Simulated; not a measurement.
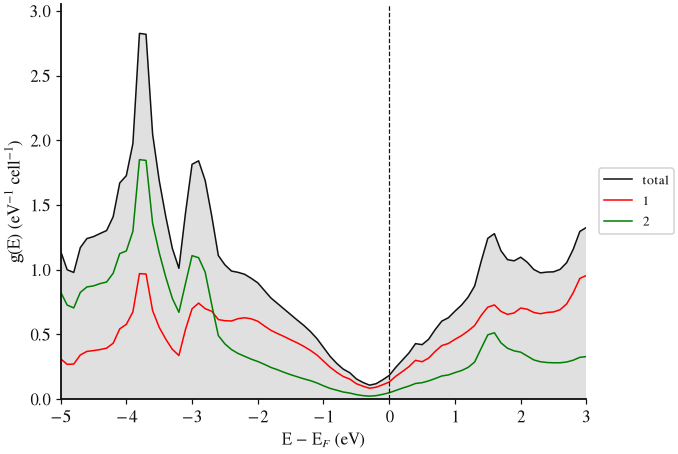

Density of states. Energies are counted from the Fermi level. The partial curves are projected on Löwdin-orthogonalised atomic shells.

The material is AlB2-type HfB₂, space group P6/mmm (No. 191), 3 atoms in the cell; a = 3.140 Å, c = 3.480 Å (hexagonal axes).

Computed with an electronic-structure code: PBEsol, built-in PAW, no spin polarisation, no spin-orbit coupling, 10×10×8 k mesh in the self-consistent step, 420 eV cutoff, Fermi-Dirac smearing of 0.05 eV.

### The numbered curves are projections. Which is which? The candidates: B, Hf.

1 is Hf; 2 is B.

### Metal or insulator, and how many states lie at the Fermi level?

It is a metal. The density of states at the Fermi level is about 0.2 per eV and cell (mean within 0.25 eV), or 0.066 per atom.

The density of states comes from the program's own step for it, whose mesh and broadening can differ from those of the self-consistent step. Spin-orbit coupling is left out, which matters for Hf. The PAW data sets were made with another functional. The cell is at −4 GPa in this functional.

The run behind this (3 atoms in its input) took 3.5 s of wall time on 2 threads of Intel Xeon Platinum 8259CL (Skylake/Cascade Lake), with a peak memory of 0.41 GiB. The host was shared with other jobs. The program was a development build.
